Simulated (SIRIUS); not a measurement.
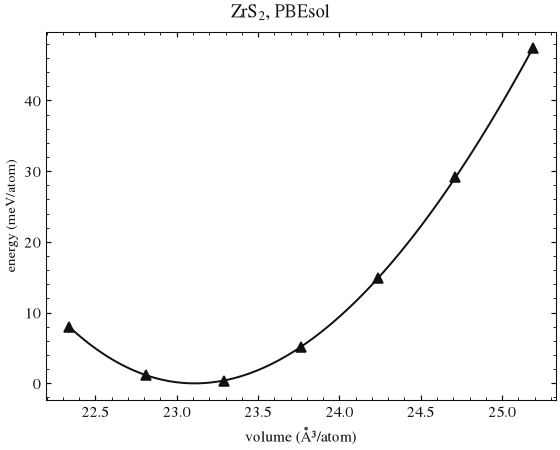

Plotted: energy against volume for ZrS₂, space group P-3m1 (No. 164).

Starting cell:
```
CELL_PARAMETERS angstrom
3.69138 0.00000 0.00000
-1.84569 3.19683 0.00000
0.00000 0.00000 6.04108
ATOMIC_POSITIONS crystal
Zr 0.00000 0.00000 0.00000
S 0.33333 0.66667 0.23791
S 0.66667 0.33333 0.76209
```

Computed with SIRIUS 7.10.0: plane-wave DFT, no spin polarisation; energies at scaled volumes of the given cell, shape and fractions fixed, counted from the fit's minimum, third-order Birch-Murnaghan fit. Level: PBEsol.

| setting | value |
| --- | --- |
| k mesh | 8×8×5 |
| occupations | Fermi–Dirac |
| smearing width | 0.05 eV |
| potentials | dojo sr pbesol 0.4.1 standard |
| wave cutoff | 914.8 eV |
| density cutoff | 3659 eV |

From this curve and the settings, what does the calculation give for the pressure at the same points?

The pressure falls from 3.42 GPa at volume 22.34 Å³/atom to −6.79 GPa at 25.19 Å³/atom, and changes sign near 23.12 Å³/atom.

```json
{"volume (Å³/atom)": "22.34", "pressure (GPa)": "3.42"}
{"volume (Å³/atom)": "22.81", "pressure (GPa)": "1.25"}
{"volume (Å³/atom)": "23.29", "pressure (GPa)": "-0.71"}
{"volume (Å³/atom)": "23.76", "pressure (GPa)": "-2.48"}
{"volume (Å³/atom)": "24.24", "pressure (GPa)": "-4.07"}
{"volume (Å³/atom)": "24.71", "pressure (GPa)": "-5.50"}
{"volume (Å³/atom)": "25.19", "pressure (GPa)": "-6.79"}
```

Limits of the calculation: the atomic fractions, and in a volume scan the shape, are frozen while scaling, which makes layered, chain and framework solids too stiff.

Cost: a run of the PBEsol equation of state behind this (3 atoms in its input) took 18 min of wall time on one thread of Arm Neoverse N1. The host was shared with other jobs.
